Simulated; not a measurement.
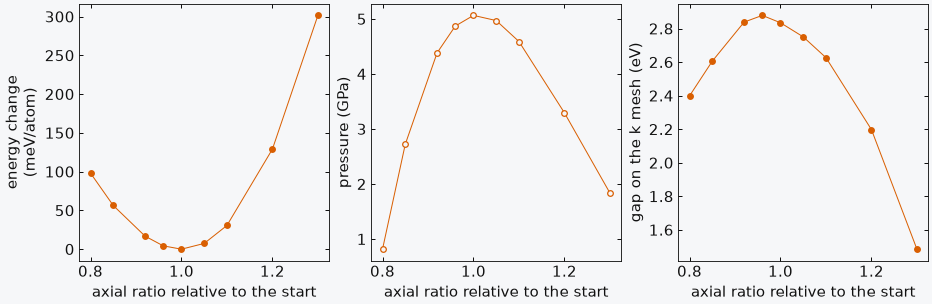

The picture above shows the energy change, pressure and gap on the k mesh against relative axial ratio for AlGaN₂, space group P-4m2 (No. 115).

The given structure:
```yaml
crystal:
  lattice:
    - [3.14088, 0.00000, 0.00000]
    - [0.00000, 3.14088, 0.00000]
    - [0.00000, 0.00000, 4.42384]
  atoms:
    - { symbol: Al, position: [0.50000, 0.50000, 0.50000] }
    - { symbol: Ga, position: [0.00000, 0.00000, 0.00000] }
    - { symbol: N, position: [0.50000, 0.00000, 0.73826] }
    - { symbol: N, position: [0.00000, 0.50000, 0.26174] }
```

Method: deformation of a crystal at fixed volume, lengths along the axis scaled against those across it, fractional coordinates fixed, by plane-wave density functional theory with PAW datasets, free energies less that of the undisturbed cell, pressure positive in compression; scalar-relativistic. Level: PBE, no spin polarisation.

- wave cutoff: 420 eV
- k mesh: 8×8×6
- occupations: Gaussian
- smearing width: 0.05 eV
- k shift: (0, 0, 0) (mesh steps)
- start: as given
- path: tetragonal
- axis direction: (0, 0, 1) (Cartesian unit vector)

Where is the energy change lowest, and are there other minima?

The lowest computed point is at relative axial ratio 1.00 (0 meV/atom), in a single well.

How does the pressure vary with relative axial ratio?

It goes from 0.817 GPa at relative axial ratio 0.80 to 1.838 GPa at 1.30, not monotonically, with a high of 5.066 GPa at 1.00.

How does the gap on the k mesh respond?

It stays open and runs from 2.399 eV at relative axial ratio 0.80 to 1.485 eV at 1.30, with its largest value, 2.879 eV, at 0.96.

Caveats: reference crystal is not relaxed; the atomic fractions, and in a volume scan the shape, are frozen while scaling, which makes layered, chain and framework solids too stiff.

Timing: 9 of the runs behind this (PBE single point; inputs of 4 atoms) took 2 to 2.7 s of wall time each (median 2.1 s), on one thread (processor not recorded). Launch command: `dft run input.yaml --threads 1 --pin off --max-ram 1228MiB --backend cpu --events-out ev --progress --plain --runs-dir out`. The program was a development build.
